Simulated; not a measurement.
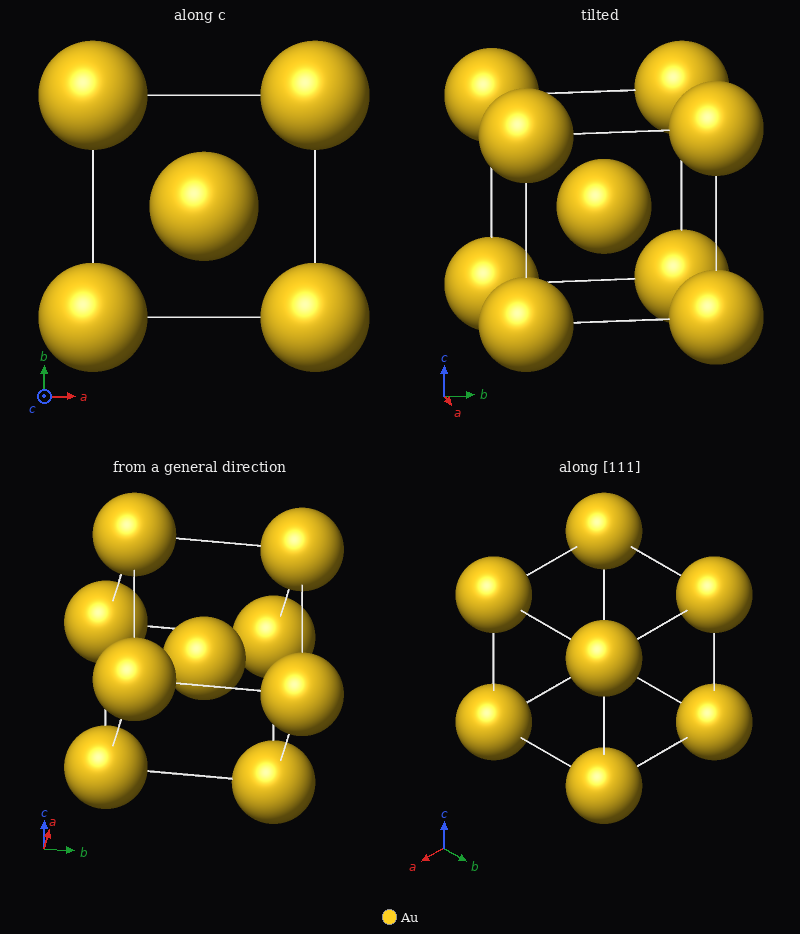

Spheres-only representation of a periodic structure, projected along the c axis, slightly off an axis, from a general direction and along [111]. The edges of the conventional unit cell are marked.

The cell is given by a = 3.08 Å, b = 3.08 Å, c = 3.08 Å, α = 90.00°, β = 90.00°, γ = 90.00°.

### What is the cell content?

2 (gold), counting shared atoms by their share.

### Lattice type?

Body-centred cubic.

### Identify the space group.

Im-3m (No. 229), with Au on 2a.

### Identify the structure type.

Body-centred cubic (W type).

The starting point was a structure listed in the Materials Project. It was relaxed with the program, DFT LDA, scalar-relativistic, plane waves, PAW under a constraint or pressure on the cell, so some stress remains.

At this level of theory the cell isn't at rest (compressed, at 35 GPa), so its distances can differ from those at equilibrium, the more so the softer the solid.

Run time: the LDA cell relaxation behind this took 20 s on one thread of Arm Neoverse V1, with a peak memory of 0.33 GiB. The host was shared, so the time is rough. The program was a development build.
